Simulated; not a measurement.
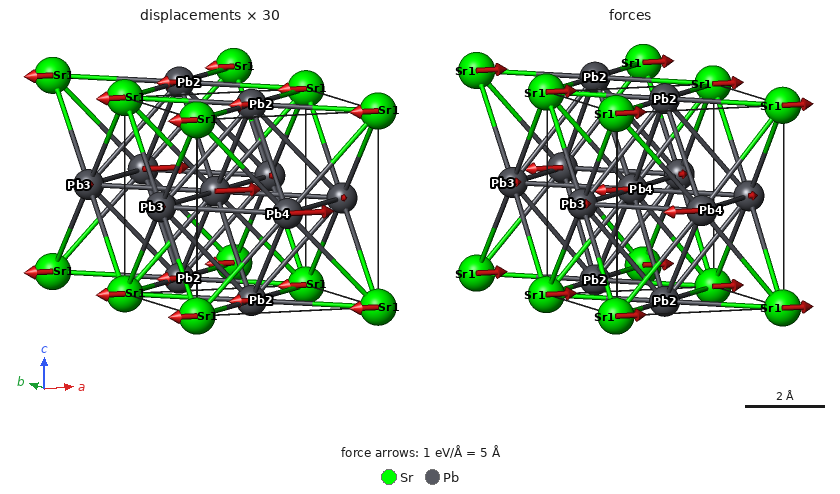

Left: a symmetric starting cell of SrPb$_{3}$, with red arrows for the displacements applied to it (without the part that the change of the cell carries along). Right: the displaced structure with the computed forces. Besides, the cell is strained by +3.3 % along c, −3.4 % along b, −8.0 % along a (volume −8.3 %). A ball-and-stick model of the cell of the calculation, repeated 1 × 2 × 1 with one cell outlined, seen slightly off an axis.

These are results of an electronic-structure code, DFT PBE, scalar-relativistic, plane waves, PAW, not measurements. (plane-wave cutoff 420 eV; k-point mesh 8 × 8 × 8; occupations gaussian; smearing width 0.1 eV; no spin polarisation)

How do the forces relate to the distortion?

Atoms are displaced by up to 0.04 Å (root mean square over those that move 0.03 Å) relative to the cell: Pb4 0.04 Å along +a, Sr1 0.03 Å along −a. No relaxation follows. The starting cell wasn't computed here and needn't be at equilibrium, so the pressure needn't be due to the change alone. The pressure is 6.6 GPa (not all of it need come from the change, since the unchanged cell can be under pressure at this level too). The principal stresses (compression positive) are 8.5 GPa along a, 7.4 GPa along b, 3.7 GPa along c. The largest force is 0.21 eV/Å, on Pb4, along −a. The forces mostly point back along the displacements (cosine −0.87). Some distances before and after: Pb–Pb 3.504 → 3.278 to 3.331 Å, Pb–Sr 3.504 → 3.300 to 3.308 Å, Pb–Sr 3.529 → 3.408 to 3.529 Å, Pb–Pb 3.529 → 3.436 to 3.530 Å. The space group (tolerance 0.01 Å) goes from P4/mmm (No. 123) to Pmm2 (No. 25).

Run time: the PBE single point behind this (4 atoms in its input) took 75 s of wall time on one thread (processor not recorded). Launch command: `dft run input.yaml --threads 1 --pin off --max-ram 1331MiB --backend cpu --events-out ev --progress --plain --runs-dir out`. The program was a development build.
